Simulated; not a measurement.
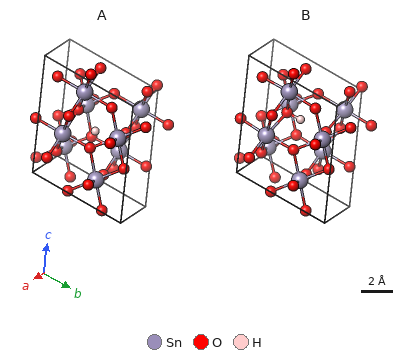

Two geometries of a defect cell of composition Sn$_{8}$HO$_{16}$, drawn at one scale. One is the start of a relaxation, the other its converged end. The picture is a ball-and-stick view of the cell of the calculation (origin shifted), seen slightly off an axis.

All numbers below come from an electronic-structure code, DFT PBE, scalar-relativistic, plane waves, PAW. Settings: plane-wave cutoff 420 eV; k-point mesh 3 × 3 × 3; occupations gaussian; smearing width 0.02 eV; collinear spin; atoms relaxed in a fixed cell; force threshold 0.03 eV/Å; at most 40 steps.

**Which one is relaxed?**

Structure B is the relaxed one. Atoms near the defect were shaken at random by about 0.05 Å in each direction, so part of the fall in energy undoes that. The energy falls by 2.706 eV per cell of the calculation in 9 geometry steps. The largest force component goes from 1.8 to 0.009 eV/Å. The H atom moves most: 0.84 Å roughly along [2 0 3]. Largest moves by element: H 0.84 Å, O 0.38 Å, Sn 0.18 Å. The lattice vectors keep their values. Near-neighbour distances that change, for instance: H–O 1.865 → 1.003 Å, O–Sn 2.066 → 2.249 Å, O–Sn 1.995 → 2.089 Å, O–Sn 2.183 → 2.092 Å. New near contacts form, among them: H–O (1.86 → 1.00 Å). Among the angles between lasting bonds that change: O–Sn–O 92.5° → 82.1°, O–Sn–O 90.4° → 81.3°, O–Sn–O 179.6° → 170.6°. The program noted that the starting moments weren't kept. The run took 4.7 min on 8 threads of Arm Neoverse V2 (shared host), peak memory 2.2 GiB.

Limits of the set-up: the periodic images lie only 6.8 Å apart, so the values are limited by the cell's size.
